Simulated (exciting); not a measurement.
**Energy of AlAs along an even scaling of the cell**

System: AlAs (F-43m, 2 atoms in the cell).
Method: Kohn-Sham DFT of a periodic cell, PBE, all-electron LAPW+lo, shipped species files, no spin polarisation (exciting sodium).

The 7 runs differ only in the geometry, by an even scaling of the cell at fixed fractional positions. The structure derives from an entry of the Crystallography Open Database.

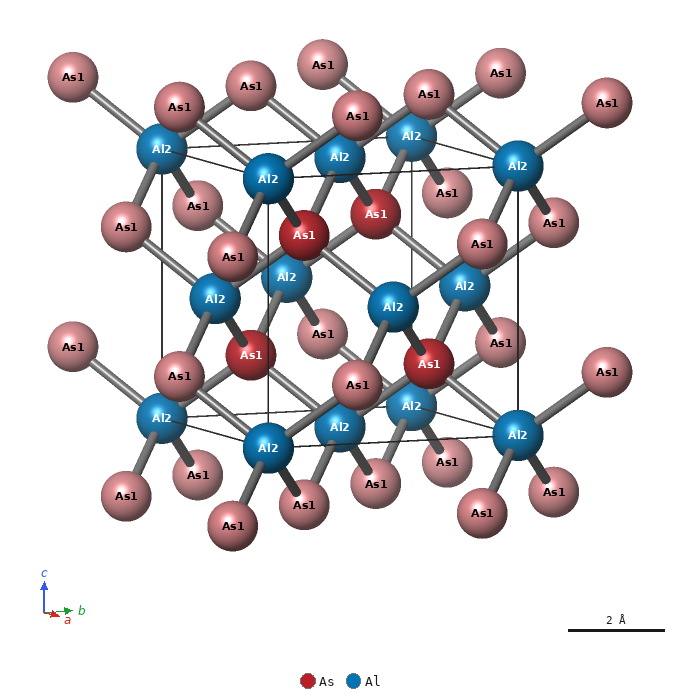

Figure 1. The structure of run 4 (ball-and-stick view of the cell 4 times as large as that of the calculation, set on its symmetry axes, seen slightly off an axis; neighbours outside the cell are drawn fainter; atoms are numbered from 1 in the order of the input).

**Input of run 4**
```
<input>
  <title>AlAs</title>
  <structure speciespath="./" tshift="false">
    <crystal scale="1">
      <basevect>0.000000000000 5.348680823141 5.348680823141</basevect>
      <basevect>5.348680823141 0.000000000000 5.348680823141</basevect>
      <basevect>5.348680823141 5.348680823141 0.000000000000</basevect>
    </crystal>
    <species speciesfile="As.xml" rmt="2">
      <atom coord="0.750000000000 0.750000000000 0.750000000000"/>
    </species>
    <species speciesfile="Al.xml" rmt="2">
      <atom coord="0.000000000000 0.000000000000 0.000000000000"/>
    </species>
  </structure>
  <groundstate do="fromscratch" ngridk="8 8 8" rgkmax="9" gmaxvr="14" lmaxapw="10" lmaxmat="10" lmaxvr="8" xctype="GGA_PBE" stype="Fermi Dirac" swidth="0.00183747" nempty="10" ValenceRelativity="iora*" epsengy="1e-05" epspot="1e-05" maxscl="60" tforce="true" outputlevel="normal"/>
  <properties>
    <chargedensityplot>
      <plot3d>
        <box grid="21 21 21">
          <origin coord="0 0 0"/>
          <point coord="1 0 0"/>
          <point coord="0 1 0"/>
          <point coord="0 0 1"/>
        </box>
      </plot3d>
    </chargedensityplot>
    <elfplot>
      <plot3d>
        <box grid="21 21 21">
          <origin coord="0 0 0"/>
          <point coord="1 0 0"/>
          <point coord="0 1 0"/>
          <point coord="0 0 1"/>
        </box>
      </plot3d>
    </elfplot>
    <exccplot>
      <plot3d>
        <box grid="21 21 21">
          <origin coord="0 0 0"/>
          <point coord="1 0 0"/>
          <point coord="0 1 0"/>
          <point coord="0 0 1"/>
        </box>
      </plot3d>
    </exccplot>
  </properties>
</input>
```

Command:
```bash
OMP_NUM_THREADS=1 exciting_smp
```

Lattice vectors (Å) and fractional positions of run 4:
```
   0.000000    2.830400    2.830400
   2.830400    0.000000    2.830400
   2.830400    2.830400    0.000000
As  0.750000  0.750000  0.750000
Al  0.000000  0.000000  0.000000
```

Run 6 has the same physical settings and fractional positions; its lattice vectors (Å) are:
```
   0.000000    2.867646    2.867646
   2.867646    0.000000    2.867646
   2.867646    2.867646    0.000000
```

**Results, with one run withheld**

```tsv
run	volume per atom (Å³)	free energy per atom, from the lowest run given (meV)	gap on the mesh (eV)
1	21.314	48.91	1.34
2	21.768	29.10	1.38
3	22.221	14.62	1.42
4	22.675	4.95	1.45
5	23.128	0.00	1.48
6	23.582	?	?
7	24.035	1.35	1.55
```

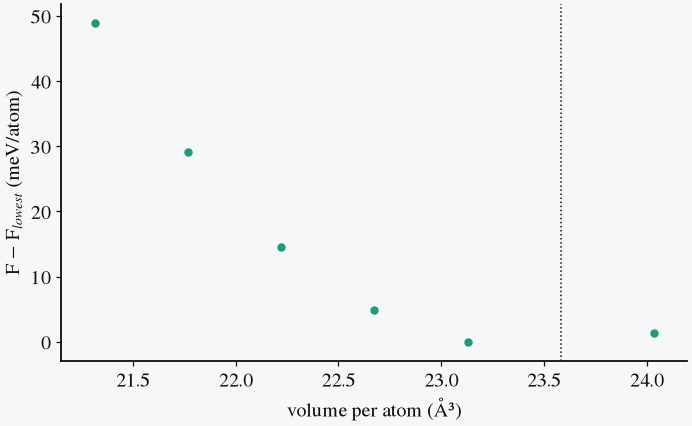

Figure 2. Free energy per atom of the runs given; the dotted line marks run 6.

What should run 6 give?

A cubic polynomial in V^(−2/3) (the Birch–Murnaghan form), fitted to the 6 runs given, misses them by at most 0.10 meV per atom. With x = V^(−2/3) − 0.12549 Å⁻², it reads F = 8.2836 + 5372.1 x + 7.5614e+05 x² + 1.0374e+05 x³ (meV per atom). At run 6 it gives −1.18 meV per atom, and the run itself gives −1.19. The fit has its minimum at 23.486 Å³ per atom, where V d²F/dV² gives 68.1 GPa: the bulk modulus at this level, since symmetry fixes the shape and the positions. The gap on the mesh goes, without turning, from 1.34 eV in run 1 to 1.55 eV in run 7; run 6 has 1.52 eV. These are gaps of this functional on this mesh, which can miss the band edges; they aren't the measured gap.

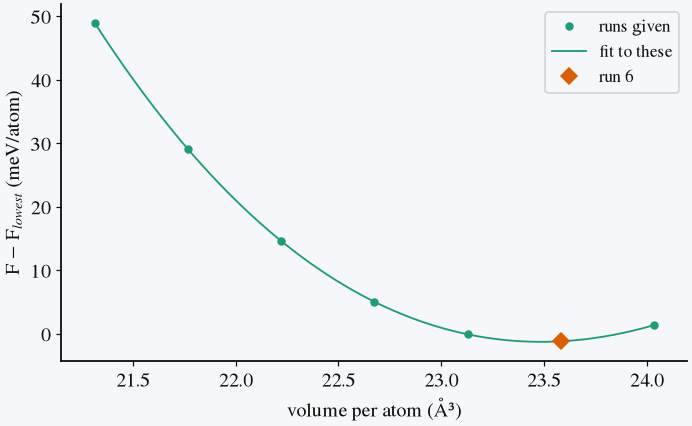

Figure 3. The fit and the withheld run.

**Some lines of the output (run 6)**
```
[...]
 Fermi energy                               :         0.17591003
 Estimated fundamental gap                  :         0.05571284
 Absolute change in total energy   (target) :  0.138462E-03  ( 0.100000E-04)
 Total energy                               :     -2503.95519013
 Fermi energy                               :         0.17590998
 Estimated fundamental gap                  :         0.05571288
 Absolute change in total energy   (target) :  0.390852E-04  ( 0.100000E-04)
 Total energy                               :     -2503.95518290
 Fermi energy                               :         0.17590999
 Estimated fundamental gap                  :         0.05571286
 Absolute change in total energy   (target) :  0.722952E-05  ( 0.100000E-04)
 Total energy                               :     -2503.95518320
 Absolute change in total energy   (target) :  0.305779E-06  ( 0.100000E-04)
 Total energy                               :     -2503.95518265
```

Wall-clock times with 2 atoms in the input: PBE equation of state (6 runs), 2.2 to 2.9 min each; PBE single point, 2.9 min. They ran on one thread of Intel Xeon Platinum 8488C (Sapphire Rapids). Each time covers all that its run computed. The hosts were shared with other jobs.
